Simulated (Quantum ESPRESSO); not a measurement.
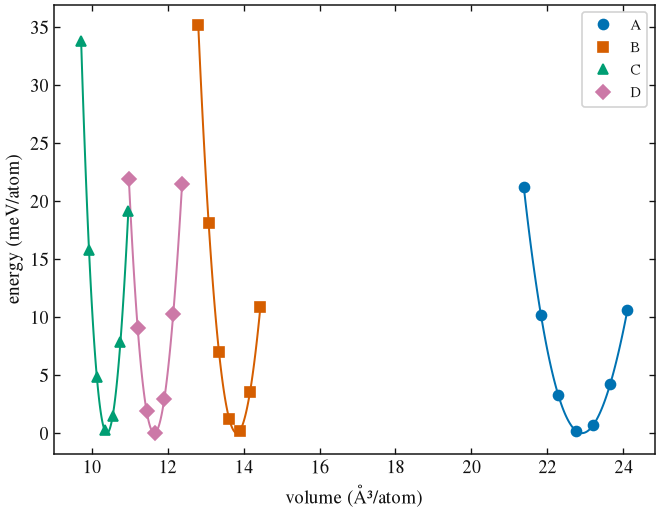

The figure shows the energy against volume, with one curve for each compound, for BAs, BP, MgS and SiC (all in space group F-43m (No. 216)). The labels are replaced by letters.

Method: plane-wave DFT, no spin polarisation; energies at scaled volumes of the given cell, shape and fractions fixed, counted from the fit's minimum, third-order Birch-Murnaghan fit (Quantum ESPRESSO 7.5). Level: r2SCAN.

occupations Fermi–Dirac; smearing width 0.05 eV; potentials SG15 PBE 1.2.

Which letter stands for which compound?

Answer. A: MgS; B: BAs; C: SiC; D: BP.

Note: potentials made for another functional.

Run times: 4 timed runs behind this (r2SCAN equation of state) needed 1.9 to 29 min of wall time each, on 2 to 4 MPI ranks of various AMD EPYC, Arm Neoverse and Intel Xeon processors. Shared hosts.
